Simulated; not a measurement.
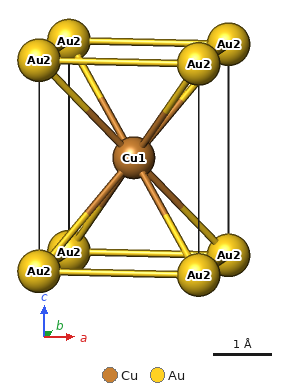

Starting structure of a crystal of CuAu (built on the database_123 type) (coarse preliminary run). The picture is a ball-and-stick view of the cell of the calculation, seen slightly off an axis.

Case: structure reported for this formula (P4/mmm, No. 123).

Level of theory: DFT PBE, scalar-relativistic, plane waves, PAW.

Input file:
```yaml
crystal:
  lattice:
    - [2.8, 0.0, 0.0]
    - [0.0, 2.8, 0.0]
    - [0.0, 0.0, 3.67]
  atoms:
    - { symbol: Cu, position: [0.5, 0.5, 0.5] }
    - { symbol: Au, position: [0.0, 0.0, 0.0] }
basis:
  ecutwfc: 420
kpoints:
  mp_grid: { grid: [6, 6, 6] }
hamiltonian:
  xc: pbe
scf:
  occupations: { method: gaussian, width: 0.1 }
  lower_state_search: "off"
output:
  forces: true
  stress: true
  eigenvalues: true
relax:
  adjacent_minimum: "off"
  f_tol: 0.04
  max_steps: 70
  cell: { stress_tol: 0.4 }
```

Launched with:
```bash
dft run input.yaml --threads 1 --pin off --max-ram 2560MiB --backend cpu --events-out ev --progress --plain --runs-dir out
```

Q: Where does the relaxation end?

A: Over 8 accepted moves (10 points after the start) the energy falls by 84.5 meV per cell of the calculation. All forces vanish by symmetry, so only the cell relaxes. The pressure goes from 7.30 to 0.04 GPa. At 2 points the geometry stayed and the basis and grid were re-selected for the new cell (energy shift of 3.7 meV per cell of the calculation at most each time). The atoms keep their places relative to the cell (all moves are under 0.005 Å). Cell: a = b 2.800 → 3.086 Å (+10.2 %), c 3.670 → 3.138 Å (−14.5 %). Volume +3.9 %. Some distances before and after: Au2–Au2 3.670 → 3.138 Å, Cu1–Cu1 3.670 → 3.138 Å, Au2–Au2 (another image) 2.800 → 3.086 Å, Cu1–Cu1 (another image) 2.800 → 3.086 Å. The space group, which depends on the tolerance, stays P4/mmm (No. 123). Cost: 20 s on 1 thread of Arm Neoverse V2, with other jobs on the host, peak memory 0.32 GiB.

The end point in the same view:

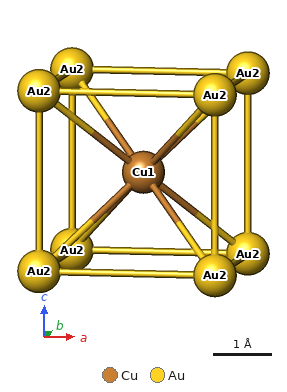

Limits of the set-up: the k-point mesh may be coarse for a cell with partly filled bands.
